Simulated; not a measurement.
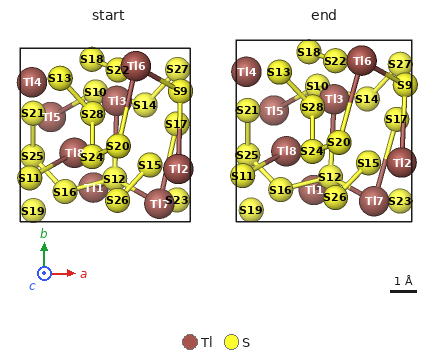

The structure of solid Tl2S5 (built on the database_19 type) before (left) and after (right) a relaxation, at one scale.

Style: ball-and-stick. Shown: the cell of the calculation, along the c axis.

Case: structure listed in a database for this formula (P2_12_12_1, No. 19).

Method: DFT PBE, scalar-relativistic, plane waves, PAW. Set-up: plane-wave cutoff 420 eV; k-point mesh 4 × 4 × 2; occupations gaussian; smearing width 0.02 eV; no spin polarisation; cell and atoms relaxed; force threshold 0.01 eV/Å; at most 80 steps.

**Describe what moved and what it gained.**

The energy falls by 8.4 meV per atom in 7 accepted moves (8 points after the start). The largest force component goes from 0.29 to 0.0076 eV/Å. The pressure goes from 1.57 to 0.02 GPa. At 1 point the geometry stayed and the basis and grid were re-selected for the new cell (energy shift of 0.3 meV per atom at most each time). The largest moves relative to the cell, 0.24 Å, are those of Tl5, Tl6, Tl7 and Tl8. Tl7 goes roughly along [−3 1 0]. By element the largest moves are Tl 0.24 Å, S 0.13 Å. Cell: a 6.659 → 6.883 Å (+3.4 %), b 6.797 → 7.113 Å (+4.6 %), c 16.815 → 17.045 Å (+1.4 %). Volume +9.6 %. Among the contacts that change: Tl5–S19 3.209 → 3.335 Å, Tl1–S12 3.160 → 3.243 Å, Tl5–S10 3.088 → 3.045 Å, S21–S25 2.082 → 2.104 Å. Among the angles between lasting bonds that change: S12–Tl7–S18 82.0° → 85.3°, Tl1–S10–Tl5 101.1° → 98.9°, Tl6–S19–S23 84.3° → 86.3°. The space group stays P2_12_12_1 (No. 19).

Timing: the PBE cell relaxation behind this (28 atoms in its input) took 5.5 min (wall time) on 4 threads of Intel Xeon 6975P-C (Granite Rapids), with a peak memory of 3.1 GiB. The command was `dft run input.yaml --threads 4 --pin off --max-ram 10240MiB --backend cpu --events-out ev --progress --plain --runs-dir out`. The host was shared, so the time is rough. The program was a development build.
